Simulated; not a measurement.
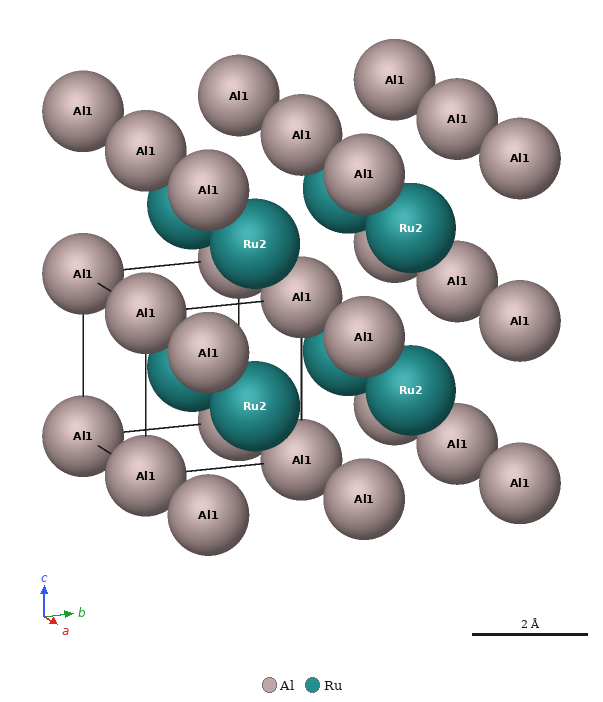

**Figure 1.** The structure as given in the input (spheres-only view of the cell of the calculation, repeated 2 × 2 × 2, seen slightly off an axis; atoms are numbered from 1 in the order of the input).

# AlRu: a changed input and its effect

System: AlRu (Pm-3m, 2 atoms in the cell).
Method of run A: DFT PBE, scalar-relativistic, plane waves, PAW, no spin polarisation.

The structure derives from an entry of the Crystallography Open Database. Text and figures count atoms from 1; the logs count them from 0 in places.

The input, run A:
```yaml
crystal:
  lattice:
    - [2.930691024, 0.0, 0.0]
    - [0.0, 2.930691024, 0.0]
    - [0.0, 0.0, 2.930691024]
  atoms:
    - { symbol: Al, position: [0.0, 0.0, 0.0] }
    - { symbol: Ru, position: [0.5, 0.5, 0.5] }
basis:
  ecutwfc: 420
kpoints:
  mp_grid: { grid: [14, 14, 14] }
hamiltonian:
  xc: pbe
scf:
  occupations: { method: gaussian, width: 0.1 }
output:
  forces: true
  stress: true
  eigenvalues: true
```

Hardware: 1 thread of an Arm (aarch64) CPU, shared host.

Output, shortened to warnings, some set-up lines, iterations and results (run A):
```
Basis set: ecut = 420 eV, 461 PW (Γ), exchange–correlation on 40×40×40 points (8 copies of the dense FFT grid, shifted against one another)
Symmetry: 48 space group operations
k-points: 120 of 2744
Initial density: superposition of atomic densities (neutral atoms: chi_scale 0, normalization atom), corrected by the library's trained network
[...]
SCF iter   1: F=—  HF=-6417.367676 eV  |F-HF|=—  |Δ(HF+E_count)|=         —  Δρ=3.88e-3  dr2=3.18e-3  ethr=1.77e-3  ⟨swp⟩=5.0  Hψ=8941  notcnv=0
SCF iter   2: F=—  HF=-6417.366729 eV  |F-HF|=—  |Δ(HF+E_count)|=   9.46e-4  Δρ=2.29e-3  dr2=1.34e-3  ethr=1.67e-5  ⟨swp⟩=2.1  Hψ=2865  notcnv=0
SCF iter   3: F=—  HF=-6417.366375 eV  |F-HF|=—  |Δ(HF+E_count)|=   3.54e-4  Δρ=3.04e-4  dr2=1.61e-5  ethr=7.07e-6  ⟨swp⟩=2.0  Hψ=2080  notcnv=0
SCF iter   4: F=—  HF=-6417.366387 eV  |F-HF|=—  |Δ(HF+E_count)|=   1.19e-5  Δρ=9.25e-5  dr2=1.54e-6  ethr=8.47e-8  ⟨swp⟩=2.0  Hψ=2773  notcnv=0
SCF iter   5: F=-6417.366386 eV  HF=-6417.366387 eV  |F-HF|=2.51e-8  |Δ(HF+E_count)|=   4.65e-7  Δρ=1.56e-5  dr2=2.93e-8  ethr=8.12e-9  ⟨swp⟩=2.4  Hψ=2537  notcnv=0
SCF iter   6: F=-6417.366386 eV  HF=-6417.366386 eV  |F-HF|=3.57e-10  |Δ(HF+E_count)|=   1.07e-8  Δρ=2.87e-6  dr2=6.42e-10  ethr=1.54e-10  ⟨swp⟩=3.5  Hψ=5686  notcnv=0
SCF 1 converged in 6 iterations: F = -6417.366386 eV  dr2 = 6.42e-10
SCF converged after 6 iterations
Free energy (F): -6417.366386 eV
Harris-Foulkes:  -6417.366386 eV  (|F-HF|=3.57e-10)
Internal energy: -6417.357512 eV  (E = F + TS)
E sigma→0 (E₀):  -6417.361949 eV
Entropy (-TS):   -0.008875 eV (-4.437 meV/atom)
Fermi energy:    17.352975 eV
--- Per-component energies (eV) ---
  E_band       = -98.523738
  E_kinetic    = 546.887739
  E_local      = -1739.116300  (includes V_loc(G=0)·N_el)
  E_nonlocal   = 355.175616
  E_hartree    = 619.198259
  E_xc         = -233.632360
  E_vxc        = -272.592231  (∫ρ·V_xc dr)
  E_paw        = -3929.587780  (= ΣΔE_a)
  E_vpaw       = -227.274051  (= ΣTr[D̂ρ^β])
  E_aug_tail   = -0.000198  (compensation charges beyond the density's cutoff)
  E_ewald      = -2036.282487
  E_smearing   = -0.008875  (= −TS)
  E_closure    = 0.000000  (closes the sum)
  Σ components = -6417.366386   (vs F -6417.366386, Δ=0.00e0)
--- Forces (eV/Å), atoms counted from 1 ---
  atom   1  Al    -0.00000000    -0.00000000    -0.00000000
  atom   2  Ru     0.00000000    -0.00000000    -0.00000000
  max |Σ_I F_I| component: 8.58e-30 eV/Å
--- Stress (GPa, compression-positive) ---
       17.748972      -0.000000       0.000000
       -0.000000      17.748972       0.000000
        0.000000       0.000000      17.748972
  P = ⅓ Tr σ = 17.7490 GPa (177.490 kbar)
```

For run B the input was changed thus:
```diff
-    - [2.930691024, 0.0, 0.0]
-    - [0.0, 2.930691024, 0.0]
-    - [0.0, 0.0, 2.930691024]
+    - [2.982864528, 0.0, 0.0]
+    - [0.0, 2.982864528, 0.0]
+    - [0.0, 0.0, 2.982864528]
-  xc: pbe
+  xc: pbesol
```

Predict how the results change.

The total energies belong to different methods, so their difference says nothing on which is more stable or more accurate. The pressure goes from 17.75 to −1.43 GPa. The volume per atom goes from 12.59 to 13.27 Å³. The functional changes from PBE to PBEsol. The number of SCF iterations is the same. The plane waves at Γ go from 461 to 485.

Output, shortened to warnings, some set-up lines, iterations and results (run B):
```
Basis set: ecut = 420 eV, 485 PW (Γ), exchange–correlation on 40×40×40 points (8 copies of the dense FFT grid, shifted against one another)
Symmetry: 48 space group operations
k-points: 120 of 2744
Initial density: superposition of atomic densities (neutral atoms: chi_scale 0, normalization atom), corrected by the library's trained network
[...]
SCF iter   1: F=—  HF=-6342.310035 eV  |F-HF|=—  |Δ(HF+E_count)|=         —  Δρ=9.17e-3  dr2=2.45e-2  ethr=1.77e-3  ⟨swp⟩=5.0  Hψ=8947  notcnv=0
SCF iter   2: F=—  HF=-6342.306449 eV  |F-HF|=—  |Δ(HF+E_count)|=   3.59e-3  Δρ=5.15e-3  dr2=8.72e-3  ethr=1.29e-4  ⟨swp⟩=1.1  Hψ=2652  notcnv=0
SCF iter   3: F=—  HF=-6342.304534 eV  |F-HF|=—  |Δ(HF+E_count)|=   1.92e-3  Δρ=5.61e-4  dr2=7.90e-5  ethr=4.59e-5  ⟨swp⟩=2.4  Hψ=2425  notcnv=0
SCF iter   4: F=—  HF=-6342.304442 eV  |F-HF|=—  |Δ(HF+E_count)|=   9.15e-5  Δρ=1.30e-4  dr2=3.65e-6  ethr=4.16e-7  ⟨swp⟩=2.0  Hψ=2410  notcnv=0
SCF iter   5: F=-6342.304442 eV  HF=-6342.304442 eV  |F-HF|=9.30e-9  |Δ(HF+E_count)|=   4.22e-7  Δρ=1.12e-5  dr2=1.92e-8  ethr=1.92e-8  ⟨swp⟩=2.5  Hψ=2577  notcnv=0
SCF iter   6: F=-6342.304442 eV  HF=-6342.304442 eV  |F-HF|=9.64e-11  |Δ(HF+E_count)|=   1.65e-9  Δρ=1.08e-6  dr2=1.52e-10  ethr=1.01e-10  ⟨swp⟩=2.6  Hψ=5490  notcnv=0
SCF 1 converged in 6 iterations: F = -6342.304442 eV  dr2 = 1.52e-10
SCF converged after 6 iterations
Free energy (F): -6342.304442 eV
Harris-Foulkes:  -6342.304442 eV  (|F-HF|=9.64e-11)
Internal energy: -6342.295068 eV  (E = F + TS)
E sigma→0 (E₀):  -6342.299755 eV
Entropy (-TS):   -0.009373 eV (-4.687 meV/atom)
Fermi energy:    16.160102 eV
--- Per-component energies (eV) ---
  E_band       = -118.836920
  E_kinetic    = 543.481914
  E_local      = -1790.644324  (includes V_loc(G=0)·N_el)
  E_nonlocal   = 356.595186
  E_hartree    = 634.925021
  E_xc         = -230.874518
  E_vxc        = -270.436686  (∫ρ·V_xc dr)
  E_paw        = -3855.384872  (= ΣΔE_a)
  E_vpaw       = -227.682393  (= ΣTr[D̂ρ^β])
  E_aug_tail   = -0.000191  (compensation charges beyond the density's cutoff)
  E_ewald      = -2000.665720
  E_core_change = 0.272435  (= ΣΔE_core)
  E_smearing   = -0.009373  (= −TS)
  E_closure    = -0.000000  (closes the sum)
  Σ components = -6342.304442   (vs F -6342.304442, Δ=0.00e0)
--- Forces (eV/Å), atoms counted from 1 ---
  atom   1  Al    -0.00000000     0.00000000     0.00000000
  atom   2  Ru     0.00000000    -0.00000000    -0.00000000
  max |Σ_I F_I| component: 5.59e-29 eV/Å
--- Stress (GPa, compression-positive) ---
       -1.430287      -0.000000       0.000000
        0.000000      -1.430287       0.000000
        0.000000       0.000000      -1.430287
  P = ⅓ Tr σ = -1.4303 GPa (-14.303 kbar)
```

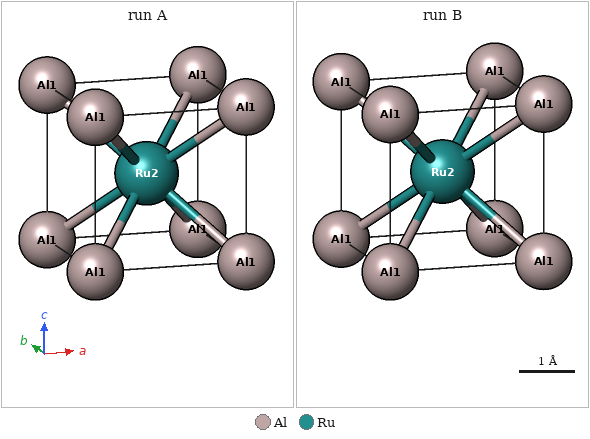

**Figure 2.** The two input geometries at one scale (ball-and-stick view of the cell of the calculation, seen slightly off an axis). The atoms keep their places relative to the cell (all moves are under 0.005 Å). The volume changes by +5.4 %, with a = b = c 2.931 → 2.983 Å (+1.8 %). Among the contacts that change: Al1–Ru2 2.538 → 2.583 Å.

The two runs side by side:

| quantity | run A | run B |
| --- | --- | --- |
| outcome | converged | converged |
| free energy per atom (eV) | −3208.6832 | −3171.1522 |
| energy per atom, smearing taken to zero (eV) | −3208.6810 | −3171.1499 |
| gap on the mesh (eV) | 0.00 | 0.00 |
| pressure (GPa) | 17.75 | −1.43 |
| volume per atom (Å³) | 12.59 | 13.27 |
| largest force (eV/Å) | 0.000 | 0.000 |
| SCF iterations | 6 | 6 |
| irreducible k-points | 120 | 120 |
| plane waves at Γ | 461 | 485 |
| wall time (shared host) | 2.2 s | 2.4 s |

For run A: The cell is under a pressure of 17.7 GPa at this level, so it is not at its volume of zero pressure.
